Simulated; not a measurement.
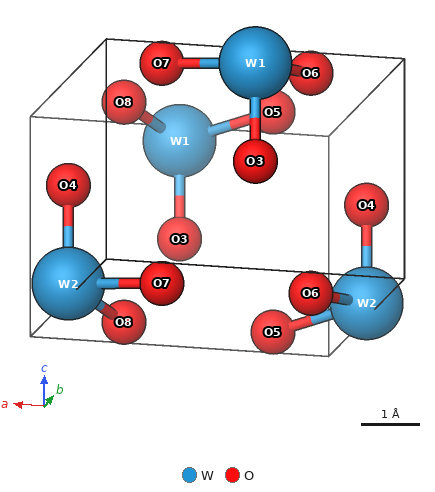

The structure as given in the input (ball-and-stick view of the cell of the calculation, seen at an oblique angle; atoms are numbered from 1 in the order of the input). Near neighbours in the crystal (not all of them lie inside the picture): W has 6 O at 1.76 to 2.19 Å; O has 2 W at 1.76 to 2.19 Å.

Run report: WO$_{3}$, geometry relaxation (part 1 of 3)

- system: WO$_{3}$ (P4/nmm, 8 atoms in the cell)
- method: DFT, PBE, plane waves, PAW, no spin polarisation

The structure derives from a Materials Project entry. Figures and captions count atoms from 1; the log counts them from 0 in places.

What the program printed
```
Engine: dft, aarch64-unknown-linux-gnu
Pseudopotentials: kind: paw
Pseudopotential: W, paw, valence charge 14, recommended cutoff 420 eV (normal), W.paw
Pseudopotential: O, paw, valence charge 6, recommended cutoff 420 eV (normal), O.paw
Functional definition: PBE
  parameter kappa = 0.804
  parameter beta = 0.06672455060314922
  exchange = pbe_x(kappa = kappa, mu = beta*pi^2/3)
  correlation = pbe_c(beta = beta)
Crystal: 8 atoms, lattice volume = 111.848 Å³
Basis set: ecut = 420 eV, 2165 PW (Γ), exchange–correlation on 72×72×54 points (8 copies of the dense FFT grid, shifted against one another)
Bands: 40, of which v1, the nominal top of the filled ones, is band 32 counted from 1 (31 counted from 0)
Symmetry: 16 space group operations
Space group: P4/nmm (ITA 129), of the structure as read, at distance tolerance 4.8e-5 Å
k-points: 9 of 16
Non-local potential: W, projectors of the file, l = 0: 3, l = 1: 2, l = 2: 2, l = 3: 1
Non-local potential: O, projectors of the file, l = 0: 2, l = 1: 2, l = 2: 1
PAW form: soft (Blöchl's): semilocal exchange-correlation on the pseudo side does not see the compensation charge
PAW one-centre angular grid: W, 590 points (default); XC on 64 Gauss nodes
PAW one-centre angular grid: O, 110 points (default); XC on 64 Gauss nodes
Initial density: superposition of atomic densities (neutral atoms: chi_scale 0, normalization atom), corrected by the library's trained network
Initial wavefunctions: pseudopotential atomic-orbital guess
Functional: x = pbe(κ = 0.804, μ = 0.2195149727645171), c = pbe(β = 0.06672455060314922)
SCF iter   1: F=—  HF=-24176.472184 eV  |F-HF|=—  |Δ(HF+E_count)|=         —  Δρ=6.60e-3  dr2=3.56e-2  ethr=1.77e-3  ⟨swp⟩=5.8  Hψ=1432  notcnv=0
preconditioner: auto → Resta (q_TF=auto, 2.486 Å⁻¹)  ε∞=5.6  [insulator: Δε(μ)=0.634 eV  Ē_g=11.389 eV  σ=0.020 eV  W_gap=1.00  n_scr=30 (ndim 8)  ℏωp=24.3 eV  f_vac=0.199  D(μ)=0.00/eV (n_scr^D=0)  ε∞_Penn≈5.6]
SCF iter   2: F=—  HF=-24176.466190 eV  |F-HF|=—  |Δ(HF+E_count)|=   5.99e-3  Δρ=3.05e-3  dr2=4.68e-3  ethr=5.56e-5  ⟨swp⟩=2.0  Hψ=650  notcnv=0  defer=20
SCF iter   3: F=—  HF=-24176.465598 eV  |F-HF|=—  |Δ(HF+E_count)|=   5.92e-4  Δρ=1.45e-3  dr2=9.68e-4  ethr=7.32e-6  ⟨swp⟩=2.0  Hψ=553  notcnv=0  defer=20
SCF iter   4: F=—  HF=-24176.465648 eV  |F-HF|=—  |Δ(HF+E_count)|=   5.01e-5  Δρ=4.48e-4  dr2=1.47e-4  ethr=1.51e-6  ⟨swp⟩=2.2  Hψ=618  notcnv=0  defer=20
SCF iter   5: F=—  HF=-24176.465643 eV  |F-HF|=—  |Δ(HF+E_count)|=   4.98e-6  Δρ=1.06e-4  dr2=1.15e-5  ethr=2.30e-7  ⟨swp⟩=2.2  Hψ=561  notcnv=0  defer=20
SCF iter   6: F=—  HF=-24176.464843 eV  |F-HF|=—  |Δ(HF+E_count)|=   8.01e-4  Δρ=3.47e-5  dr2=1.38e-6  ethr=1.79e-8  ⟨swp⟩=2.1  Hψ=605  notcnv=0  defer=20
SCF iter   7: F=—  HF=-24176.464843 eV  |F-HF|=—  |Δ(HF+E_count)|=   5.32e-7  Δρ=7.41e-6  dr2=1.17e-7  ethr=2.15e-9  ⟨swp⟩=2.2  Hψ=473  notcnv=0  defer=20
SCF iter   8: F=-24176.464843 eV  HF=-24176.464843 eV  |F-HF|=2.95e-9  |Δ(HF+E_count)|=   9.25e-8  Δρ=2.27e-6  dr2=4.86e-9  ethr=1.56e-10  ⟨swp⟩=9.1  Hψ=1324  notcnv=0
SCF 1 converged in 8 iterations: F = -24176.464843 eV  dr2 = 4.86e-9
  greatest PAW one-centre occupation: 1.000 electrons in one spin orbital (limit 2), on the W atom at site 1 (counted from 0), in its partial waves of l = 0
relax step   1: F+E_penalty+E_count = -24176.46484330 eV  Δ(F+E_penalty+E_count) = +0.000e0 eV  max|allowed force component| = 1.314e-1 eV/Å  Δτ_max = 0.0000 Å  P = +3.758 GPa  Ω = 111.848 Å³  (8 SCF iters, dr2 threshold 1.00e-7 eV, accepted)
Crystal: 8 atoms, lattice volume = 114.251 Å³
Basis set: ecut = 420 eV, 2197 PW (Γ), exchange–correlation on 72×72×54 points (8 copies of the dense FFT grid, shifted against one another)
Initial density: handed on by an earlier stage of this run
Initial wavefunctions: those handed on with the density
iter 1 solved again at ethr=4.38e-5 eV; its pass at ethr=3.10e-3 eV (dr2=2.80e-2 eV) is discarded
SCF iter   1: F=—  HF=-24176.490361 eV  |F-HF|=—  |Δ(HF+E_count)|=         —  Δρ=5.62e-3  dr2=2.89e-2  ethr=4.38e-5  ⟨swp⟩=2.3  Hψ=1611  notcnv=0
preconditioner: auto → Resta (q_TF=auto, 2.477 Å⁻¹)  ε∞=5.7  [insulator: Δε(μ)=0.440 eV  Ē_g=11.155 eV  σ=0.020 eV  W_gap=1.00  n_scr=30 (ndim 8)  ℏωp=24.1 eV  f_vac=0.212  D(μ)=0.00/eV (n_scr^D=0)  ε∞_Penn≈5.7]
SCF iter   2: F=—  HF=-24176.484697 eV  |F-HF|=—  |Δ(HF+E_count)|=   5.66e-3  Δρ=2.35e-3  dr2=5.55e-3  ethr=4.38e-5  ⟨swp⟩=2.0  Hψ=636  notcnv=0
SCF iter   3: F=—  HF=-24176.483809 eV  |F-HF|=—  |Δ(HF+E_count)|=   8.88e-4  Δρ=1.15e-3  dr2=1.31e-3  ethr=8.67e-6  ⟨swp⟩=2.0  Hψ=579  notcnv=0
SCF iter   4: F=—  HF=-24176.483573 eV  |F-HF|=—  |Δ(HF+E_count)|=   2.36e-4  Δρ=5.19e-4  dr2=3.22e-4  ethr=2.05e-6  ⟨swp⟩=2.3  Hψ=582  notcnv=0
SCF iter   5: F=—  HF=-24176.482811 eV  |F-HF|=—  |Δ(HF+E_count)|=   7.62e-4  Δρ=1.44e-4  dr2=3.58e-5  ethr=5.03e-7  ⟨swp⟩=2.0  Hψ=522  notcnv=0
SCF iter   6: F=—  HF=-24176.482807 eV  |F-HF|=—  |Δ(HF+E_count)|=   3.88e-6  Δρ=4.54e-5  dr2=3.97e-6  ethr=5.59e-8  ⟨swp⟩=2.6  Hψ=565  notcnv=0
SCF iter   7: F=-24176.482807 eV  HF=-24176.482807 eV  |F-HF|=4.44e-8  |Δ(HF+E_count)|=   1.39e-9  Δρ=7.56e-6  dr2=7.76e-8  ethr=1.25e-9  ⟨swp⟩=5.8  Hψ=1437  notcnv=0
SCF 2 converged in 7 iterations: F = -24176.482807 eV  dr2 = 7.76e-8
relax step   2: F+E_penalty+E_count = -24176.48280745 eV  Δ(F+E_penalty+E_count) = -1.796e-2 eV  max|allowed force component| = 2.923e-1 eV/Å  Δτ_max = 0.0192 Å  P = -0.303 GPa  Ω = 114.251 Å³  energy of the carried Pulay correction = -9.484e-3 eV  (7 SCF iters, dr2 threshold 8.00e-7 eV, accepted)
Crystal: 8 atoms, lattice volume = 114.294 Å³
iter 1 solved again at ethr=2.26e-7 eV; its pass at ethr=3.10e-3 eV (dr2=1.45e-4 eV) is discarded
SCF iter   1: F=—  HF=-24176.485820 eV  |F-HF|=—  |Δ(HF+E_count)|=         —  Δρ=5.41e-4  dr2=1.47e-4  ethr=2.26e-7  ⟨swp⟩=3.0  Hψ=1666  notcnv=0
preconditioner: auto → Resta (q_TF=auto, 2.477 Å⁻¹)  ε∞=5.6  [insulator: Δε(μ)=0.484 eV  Ē_g=11.186 eV  σ=0.020 eV  W_gap=1.00  n_scr=30 (ndim 8)  ℏωp=24.1 eV  f_vac=0.208  D(μ)=0.00/eV (n_scr^D=0)  ε∞_Penn≈5.6]
SCF iter   2: F=—  HF=-24176.485107 eV  |F-HF|=—  |Δ(HF+E_count)|=   7.14e-4  Δρ=2.96e-4  dr2=3.24e-5  ethr=2.26e-7  ⟨swp⟩=2.0  Hψ=490  notcnv=0
SCF iter   3: F=—  HF=-24176.485107 eV  |F-HF|=—  |Δ(HF+E_count)|=   5.44e-7  Δρ=1.38e-4  dr2=1.07e-5  ethr=5.07e-8  ⟨swp⟩=2.0  Hψ=549  notcnv=0
SCF iter   4: F=-24176.485108 eV  HF=-24176.485108 eV  |F-HF|=1.64e-8  |Δ(HF+E_count)|=   6.64e-7  Δρ=2.15e-5  dr2=4.94e-7  ethr=1.25e-9  ⟨swp⟩=3.8  Hψ=1472  notcnv=0
SCF 3 converged in 4 iterations: F = -24176.485108 eV  dr2 = 4.94e-7
relax step   3: F+E_penalty+E_count = -24176.48510776 eV  Δ(F+E_penalty+E_count) = -2.300e-3 eV  max|allowed force component| = 2.212e-1 eV/Å  Δτ_max = 0.0048 Å  P = -0.203 GPa  Ω = 114.294 Å³  energy of the carried Pulay correction = -9.652e-3 eV  (4 SCF iters, dr2 threshold 8.00e-7 eV, accepted)
Crystal: 8 atoms, lattice volume = 114.708 Å³
iter 1 solved again at ethr=8.40e-6 eV; its pass at ethr=3.10e-3 eV (dr2=5.38e-3 eV) is discarded
SCF iter   1: F=—  HF=-24176.490054 eV  |F-HF|=—  |Δ(HF+E_count)|=         —  Δρ=2.66e-3  dr2=5.52e-3  ethr=8.40e-6  ⟨swp⟩=2.4  Hψ=1780  notcnv=0
preconditioner: auto → Resta (q_TF=auto, 2.475 Å⁻¹)  ε∞=5.6  [insulator: Δε(μ)=0.476 eV  Ē_g=11.209 eV  σ=0.020 eV  W_gap=1.00  n_scr=30 (ndim 8)  ℏωp=24.0 eV  f_vac=0.208  D(μ)=0.00/eV (n_scr^D=0)  ε∞_Penn≈5.6]
SCF iter   2: F=—  HF=-24176.489443 eV  |F-HF|=—  |Δ(HF+E_count)|=   6.11e-4  Δρ=1.48e-3  dr2=1.13e-3  ethr=8.40e-6  ⟨swp⟩=2.0  Hψ=599  notcnv=0
SCF iter   3: F=—  HF=-24176.489347 eV  |F-HF|=—  |Δ(HF+E_count)|=   9.59e-5  Δρ=7.30e-4  dr2=2.43e-4  ethr=1.77e-6  ⟨swp⟩=2.0  Hψ=521  notcnv=0
SCF iter   4: F=—  HF=-24176.488660 eV  |F-HF|=—  |Δ(HF+E_count)|=   6.87e-4  Δρ=2.71e-4  dr2=3.55e-5  ethr=3.79e-7  ⟨swp⟩=1.4  Hψ=367  notcnv=0
SCF iter   5: F=—  HF=-24176.488669 eV  |F-HF|=—  |Δ(HF+E_count)|=   9.25e-6  Δρ=6.06e-5  dr2=2.56e-6  ethr=5.55e-8  ⟨swp⟩=2.1  Hψ=496  notcnv=0
SCF iter   6: F=-24176.488669 eV  HF=-24176.488669 eV  |F-HF|=4.36e-8  |Δ(HF+E_count)|=   3.57e-7  Δρ=1.21e-5  dr2=1.77e-7  ethr=1.25e-9  ⟨swp⟩=6.7  Hψ=1508  notcnv=0
SCF 4 converged in 6 iterations: F = -24176.488669 eV  dr2 = 1.77e-7
relax step   4: F+E_penalty+E_count = -24176.48866931 eV  Δ(F+E_penalty+E_count) = -3.562e-3 eV  max|allowed force component| = 3.623e-2 eV/Å  Δτ_max = 0.0196 Å  P = +0.224 GPa  Ω = 114.708 Å³  energy of the carried Pulay correction = -1.127e-2 eV  (6 SCF iters, dr2 threshold 8.00e-7 eV, accepted)
Crystal: 8 atoms, lattice volume = 114.772 Å³
iter 1 solved again at ethr=2.25e-7 eV; its pass at ethr=3.10e-3 eV (dr2=1.44e-4 eV) is discarded
SCF iter   1: F=—  HF=-24176.489221 eV  |F-HF|=—  |Δ(HF+E_count)|=         —  Δρ=3.78e-4  dr2=1.38e-4  ethr=2.25e-7  ⟨swp⟩=2.0  Hψ=1585  notcnv=0
preconditioner: auto → Resta (q_TF=auto, 2.475 Å⁻¹)  ε∞=5.6  [insulator: Δε(μ)=0.481 eV  Ē_g=11.210 eV  σ=0.020 eV  W_gap=1.00  n_scr=30 (ndim 8)  ℏωp=24.0 eV  f_vac=0.208  D(μ)=0.00/eV (n_scr^D=0)  ε∞_Penn≈5.6]
SCF iter   2: F=—  HF=-24176.489198 eV  |F-HF|=—  |Δ(HF+E_count)|=   2.31e-5  Δρ=1.92e-4  dr2=3.00e-5  ethr=2.15e-7  ⟨swp⟩=2.0  Hψ=502  notcnv=0
SCF iter   3: F=—  HF=-24176.488479 eV  |F-HF|=—  |Δ(HF+E_count)|=   7.19e-4  Δρ=9.41e-5  dr2=8.73e-6  ethr=4.69e-8  ⟨swp⟩=2.0  Hψ=620  notcnv=0
SCF iter   4: F=—  HF=-24176.488478 eV  |F-HF|=—  |Δ(HF+E_count)|=   1.76e-6  Δρ=1.65e-5  dr2=2.73e-7  ethr=1.36e-8  ⟨swp⟩=2.2  Hψ=556  notcnv=0
SCF iter   5: F=-24176.488478 eV  HF=-24176.488478 eV  |F-HF|=8.01e-8  |Δ(HF+E_count)|=   8.31e-8  Δρ=1.08e-5  dr2=1.25e-7  ethr=2.05e-10  ⟨swp⟩=5.8  Hψ=1339  notcnv=0
SCF 5 converged in 5 iterations: F = -24176.488478 eV  dr2 = 1.25e-7
relax step   5: F+E_penalty+E_count = -24176.48847756 eV  Δ(F+E_penalty+E_count) = +1.918e-4 eV  max|allowed force component| = 1.527e-2 eV/Å  Δτ_max = 0.0024 Å  P = -0.049 GPa  Ω = 114.772 Å³  energy of the carried Pulay correction = -1.152e-2 eV  (5 SCF iters, dr2 threshold 1.31e-7 eV, accepted)
Crystal: 8 atoms, lattice volume = 114.780 Å³
iter 1 solved again at ethr=7.58e-8 eV; its pass at ethr=3.10e-3 eV (dr2=4.85e-5 eV) is discarded
SCF iter   1: F=—  HF=-24176.489206 eV  |F-HF|=—  |Δ(HF+E_count)|=         —  Δρ=2.79e-4  dr2=4.66e-5  ethr=7.58e-8  ⟨swp⟩=2.0  Hψ=1420  notcnv=0
preconditioner: auto → Resta (q_TF=auto, 2.475 Å⁻¹)  ε∞=5.6  [insulator: Δε(μ)=0.483 eV  Ē_g=11.210 eV  σ=0.020 eV  W_gap=1.00  n_scr=30 (ndim 8)  ℏωp=24.0 eV  f_vac=0.208  D(μ)=0.00/eV (n_scr^D=0)  ε∞_Penn≈5.6]
SCF iter   2: F=—  HF=-24176.488484 eV  |F-HF|=—  |Δ(HF+E_count)|=   7.22e-4  Δρ=1.49e-4  dr2=1.16e-5  ethr=7.28e-8  ⟨swp⟩=2.2  Hψ=537  notcnv=0
SCF iter   3: F=—  HF=-24176.488480 eV  |F-HF|=—  |Δ(HF+E_count)|=   3.65e-6  Δρ=7.78e-5  dr2=3.84e-6  ethr=1.81e-8  ⟨swp⟩=2.0  Hψ=521  notcnv=0
SCF iter   4: F=—  HF=-24176.488480 eV  |F-HF|=—  |Δ(HF+E_count)|=   4.62e-7  Δρ=8.55e-6  dr2=6.49e-8  ethr=6.00e-9  ⟨swp⟩=2.3  Hψ=572  notcnv=0
SCF iter   5: F=—  HF=-24176.488480 eV  |F-HF|=—  |Δ(HF+E_count)|=   2.43e-8  Δρ=3.70e-6  dr2=1.55e-8  ethr=2.28e-11  ⟨swp⟩=5.0  Hψ=1347  notcnv=0
SCF iter   6: F=-24176.488480 eV  HF=-24176.488480 eV  |F-HF|=3.22e-9  |Δ(HF+E_count)|=  1.89e-10  Δρ=2.26e-6  dr2=4.75e-9  ethr=2.28e-11  ⟨swp⟩=4.7  Hψ=1208  notcnv=0
SCF 6 converged in 6 iterations: F = -24176.488480 eV  dr2 = 4.75e-9
relax step   6: F+E_penalty+E_count = -24176.48847955 eV  Δ(F+E_penalty+E_count) = -1.987e-6 eV  max|allowed force component| = 5.215e-3 eV/Å  Δτ_max = 0.0017 Å  P = -0.006 GPa  Ω = 114.780 Å³  energy of the carried Pulay correction = -1.155e-2 eV  (6 SCF iters, dr2 threshold 1.46e-8 eV, accepted)
Crystal: 8 atoms, lattice volume = 114.781 Å³
iter 1 solved again at ethr=9.56e-10 eV; its pass at ethr=3.10e-3 eV (dr2=6.12e-7 eV) is discarded
SCF iter   1: F=—  HF=-24176.489196 eV  |F-HF|=—  |Δ(HF+E_count)|=         —  Δρ=4.40e-5  dr2=5.88e-7  ethr=9.56e-10  ⟨swp⟩=2.8  Hψ=1569  notcnv=0
preconditioner: auto → Resta (q_TF=auto, 2.475 Å⁻¹)  ε∞=5.6  [insulator: Δε(μ)=0.483 eV  Ē_g=11.211 eV  σ=0.020 eV  W_gap=1.00  n_scr=30 (ndim 8)  ℏωp=24.0 eV  f_vac=0.208  D(μ)=0.00/eV (n_scr^D=0)  ε∞_Penn≈5.6]
SCF iter   2: F=—  HF=-24176.488480 eV  |F-HF|=—  |Δ(HF+E_count)|=   7.17e-4  Δρ=2.16e-5  dr2=2.34e-7  ethr=9.19e-10  ⟨swp⟩=2.9  Hψ=671  notcnv=0
SCF iter   3: F=—  HF=-24176.488480 eV  |F-HF|=—  |Δ(HF+E_count)|=   4.91e-9  Δρ=1.17e-5  dr2=7.54e-8  ethr=3.65e-10  ⟨swp⟩=2.1  Hψ=521  notcnv=0
SCF iter   4: F=—  HF=-24176.488480 eV  |F-HF|=—  |Δ(HF+E_count)|=   2.32e-9  Δρ=2.36e-6  dr2=6.03e-9  ethr=1.18e-10  ⟨swp⟩=2.3  Hψ=499  notcnv=0
SCF iter   5: F=-24176.488480 eV  HF=-24176.488480 eV  |F-HF|=4.62e-10  |Δ(HF+E_count)|=  5.06e-10  Δρ=1.24e-6  dr2=1.19e-9  ethr=2.66e-12  ⟨swp⟩=5.0  Hψ=1333  notcnv=0
SCF 7 converged in 5 iterations: F = -24176.488480 eV  dr2 = 1.19e-9
relax step   7: F+E_penalty+E_count = -24176.48847974 eV  Δ(F+E_penalty+E_count) = -1.944e-7 eV  max|allowed force component| = 4.263e-4 eV/Å  Δτ_max = 0.0003 Å  P = -0.000 GPa  Ω = 114.781 Å³  energy of the carried Pulay correction = -1.155e-2 eV  (5 SCF iters, dr2 threshold 1.70e-9 eV, accepted)
Initial wavefunctions: pseudopotential atomic-orbital guess (no wavefunctions were taken with the density)
iter 1 solved again at ethr=1.06e-7 eV; its pass at ethr=3.10e-3 eV (dr2=6.79e-5 eV) is discarded
```

Cost: the PBE cell relaxation behind this (8 atoms in its input) took 59 s on one thread of Arm Neoverse N1, with a peak memory of 0.36 GiB. Command: `dft run input.yaml --threads 1 --pin off --max-ram 2560MiB --backend cpu --events-out ev --progress --plain --runs-dir out`. The host was shared with other jobs. The program was a development build.
